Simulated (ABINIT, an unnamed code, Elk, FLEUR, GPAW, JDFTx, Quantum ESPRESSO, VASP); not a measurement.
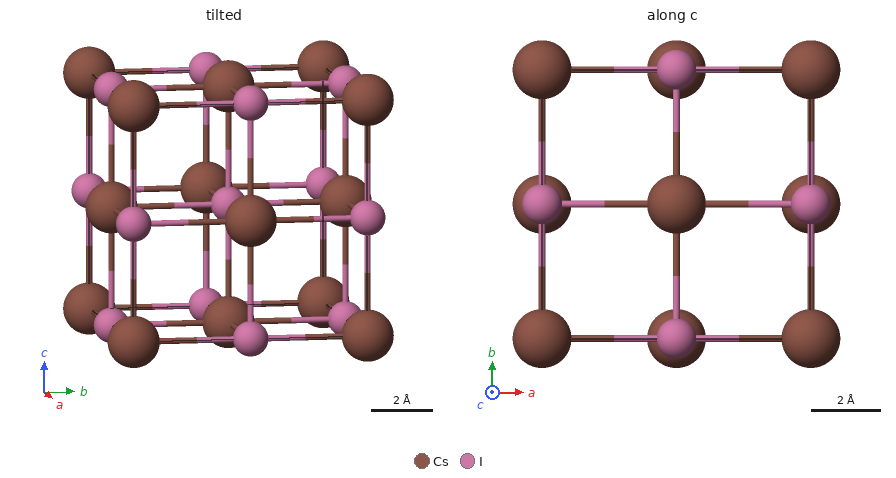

CsI, rock salt (NaCl type), space group Fm-3m (No. 225), a = 7.810 Å, b = 7.810 Å, c = 7.810 Å, α = 90.00°, β = 90.00°, γ = 90.00° (59.55 Å³/atom). Structure drawing (ball-and-stick), viewed slightly off an axis and along the c axis. Atoms at the boundary of the conventional unit cell (the box) are drawn once for each face, edge or corner they touch. The cell is a structure listed in the Materials Project. It needn't be the stable form of this composition.

The cell was scaled uniformly, at fixed shape and fractional positions, in eight programs or potential sets. Alike in all runs: functional PBE; k mesh 6 × 6 × 6 on the run's cell of 2 atoms; occupations fermi-dirac, width 0.05 eV; no spin polarisation; no spin-orbit coupling.

Energies from Quantum ESPRESSO (SSSP 1.3 efficiency):

| volume (Å³/atom) | E − E(lowest point) (meV/atom) |
| --- | --- |
| 55.978 | 10.01 |
| 57.169 | 5.16 |
| 58.360 | 2.00 |
| 59.551 | 0.33 |
| 60.742 | 0.00 |
| 61.933 | 0.84 |
| 63.124 | 2.72 |

Fit a third-order Birch-Murnaghan equation of state to these points.

Answer. V0 = 60.47 Å³/atom (a0 = 7.850 Å), B0 = 8.3 GPa and B0′ = 5.1. V0 lies 1.5 % above the volume of the cell as given.

The same fit in all programs:

| program | V0 (Å³/atom) | a0 (Å) | B0 (GPa) | B0′ |
| --- | --- | --- | --- | --- |
| Quantum ESPRESSO (SSSP 1.3 efficiency) | 60.47 | 7.850 | 8.3 | 5.1 |
| JDFTx (PseudoDojo 0.5 standard) | 60.52 | 7.852 | 8.3 | 5.1 |
| Elk (all-electron) | 60.61 | 7.856 | 8.2 | 5.1 |
| unnamed-code LAPW (all-electron) | 60.60 | 7.856 | 8.2 | 5.1 |
| FLEUR (all-electron) | 60.61 | 7.856 | 8.3 | 5.1 |
| ABINIT (JTH PAW PBE v2.0) | 60.93 | 7.870 | 8.0 | 5.9 |
| GPAW (PAW data 1.2.1) | 60.74 | 7.862 | 8.2 | 5.1 |
| VASP (PBE potentials, release 64 Cs_sv, I) | ? | ? | ? | ? |

What does VASP (PBE potentials, release 64 Cs_sv, I) give?

Answer. V0 = 60.77 Å³/atom, a0 = 7.863 Å, B0 = 8.2 GPa and B0′ = 5.1. The other rows span 60.47 to 60.93 Å³/atom and 8.0 to 8.3 GPa.

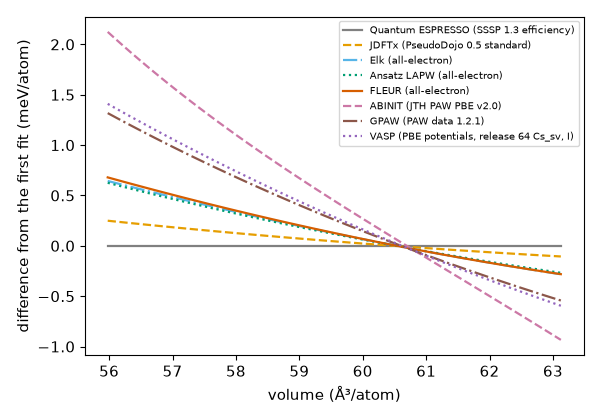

Each fitted curve, counted from its own minimum, less that of Quantum ESPRESSO (SSSP 1.3 efficiency). With one functional throughout, the spread comes from potentials, basis sets and numerical settings; B0′ is uncertain by a few tenths over so narrow a range. That of ABINIT (JTH PAW PBE v2.0) lies further off, for reasons not traced.

Wall times with 2 atoms in the input: PBE equation of state in the unnamed code, 65 s on one thread. The hosts were shared with other jobs. The unnamed code was a development build. Quantum ESPRESSO was version 7.5.
